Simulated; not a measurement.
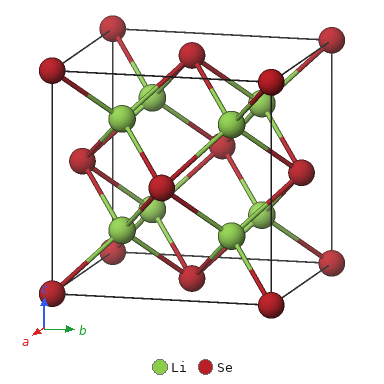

System: Li₂Se, space group Fm-3m (No. 225). The picture shows the conventional cell.

Starting cell:
```xyz
3
Lattice="0.0000 3.0025 3.0025 3.0025 0.0000 3.0025 3.0025 3.0025 0.0000" Properties=species:S:1:pos:R:3 pbc="T T T"
Li    1.5012    1.5012    1.5012
Li    4.5038    4.5038    4.5038
Se    0.0000    0.0000    0.0000
```

One of the inputs:
```
crystal:
  lattice:
    - [0.0, 3.0223846854, 3.0223846854]
    - [3.0223846854, 0.0, 3.0223846854]
    - [3.0223846854, 3.0223846854, 0.0]
  atoms:
    - { symbol: Li, position: [0.25, 0.25, 0.25] }
    - { symbol: Li, position: [0.75, 0.75, 0.75] }
    - { symbol: Se, position: [0.0, 0.0, 0.0] }
kpoints:
  mp_grid: { grid: [9, 9, 9] }
scf:
  occupations: { method: fermi_dirac, width: 0.03 }
hamiltonian:
  xc: lda
  pseudopotentials: { kind: paw }
output:
  forces: true
  stress: true
  eigenvalues: true
  efg: { contact_densities: true }
  write_density: true
  write_potential: true
  elf: true
  volumetric_format: npy
```

Run as:
```bash
dft run input.yaml --threads 1 --pin off --max-ram 4096MiB --backend cpu --events-out ev --progress --plain --runs-dir out
```

Method: periodic Kohn-Sham DFT of a crystal at fixed atoms, scaled to the stated factor times the given cell; pressure positive in compression. Level: LDA.

method frozen-core PAW; relativity scalar; k mesh 9×9×9; occupations Fermi–Dirac; smearing width 0.03 eV; wave cutoff 420 eV; PAW set soft_2.

V(given) is 18.05 Å³/atom.

Predict the pressure against V/V(given). The V/V(given) takes the values 0.96, 0.99, 1.02, 1.06.

The pressure falls from −1.356 GPa at V/V(given) 0.96 to −4.035 GPa at 1.06.

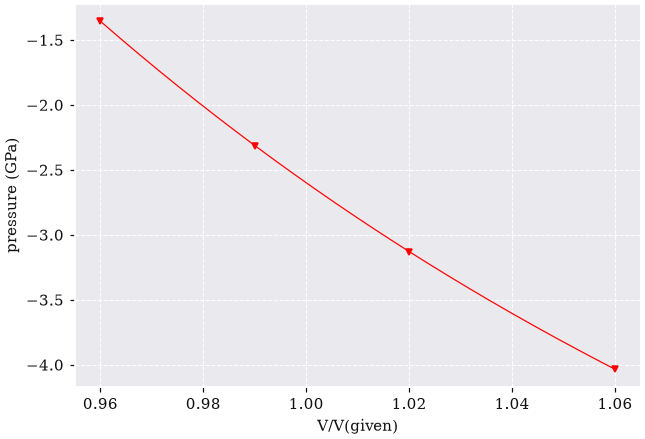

Limits of the calculation: PAW files made with PBE; the volumes run don't bracket the minimum of the energy, so any equilibrium value is extrapolated.

Run times: 4 timed runs behind this (inputs of 3 atoms) took 2.3 to 4.7 s of wall time each, on one thread of Arm Neoverse V2. The hosts were shared, so the times are rough. The program was a development build.
